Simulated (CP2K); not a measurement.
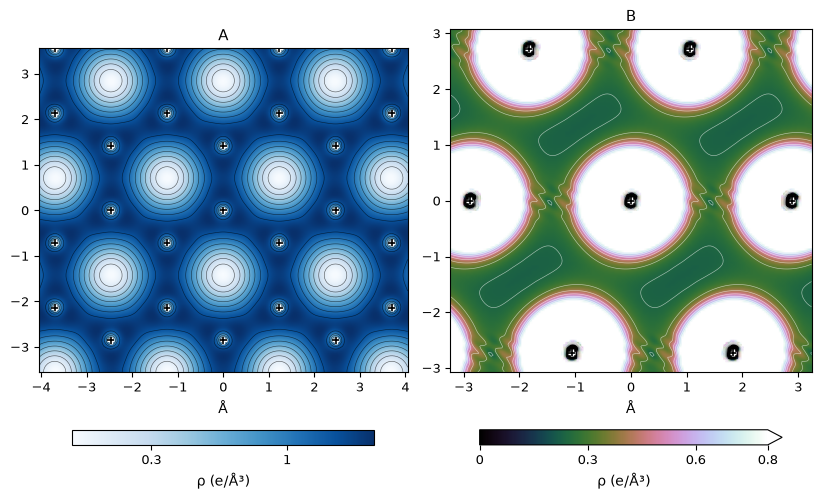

The valence electron density of 2 systems, each on a plane through atoms (crosses mark nuclei in the plane).

Method: Kohn-Sham DFT of a periodic cell, PBEsol, GTH-PBE with UZH-TZVP basis (CP2K).

System 1: Ta, the (11̄0) plane of the conventional cell. Space group P-1; changed on purpose from its base cell (cell strained at random at fixed volume); computed pressure about −4 GPa in this cell.

System 2: C, the (001) plane of the conventional cell. Space group R-3m; a cell that goes back to a database of computed crystals (as listed there, or changed since), not necessarily the ambient phase.

```
CELL_PARAMETERS angstrom
-0.36191 1.19300 2.12810
0.00000 1.24668 -2.12810
-24.48857 -3.63268 -2.12810
ATOMIC_POSITIONS crystal
C 0.00000 0.00000 0.91283
C 0.33333 0.66667 0.57949
C 0.66667 0.33333 0.24616
C 0.33333 0.66667 0.91282
C 0.66667 0.33333 0.57948
C 0.00000 0.00000 0.24615
C 0.00000 0.00000 0.75385
C 0.33333 0.66667 0.42052
C 0.66667 0.33333 0.08718
C 0.33333 0.66667 0.75384
C 0.66667 0.33333 0.42051
C 0.00000 0.00000 0.08717
```

Question: Match each panel to its system.

Answer: Panel A is system 2, C: the plane holds C. C–C (1.42 Å): ρ at the midpoint is about 1.9 e/Å³. Panel B is system 1, Ta: the plane holds Ta. Ta–Ta (2.89 Å): ρ at the midpoint is about 0.24 e/Å³.

Run times: of two timed runs behind this (PBEsol single point), the shorter needed 2.8 min of wall time and the longer 6.8 min, on one thread of Intel Xeon Platinum 8488C (Sapphire Rapids). Launch command of the longer: `OMP_NUM_THREADS=1 cp2k.psmp -i c_scf.inp -o c_scf.out`. The hosts were shared with other jobs.
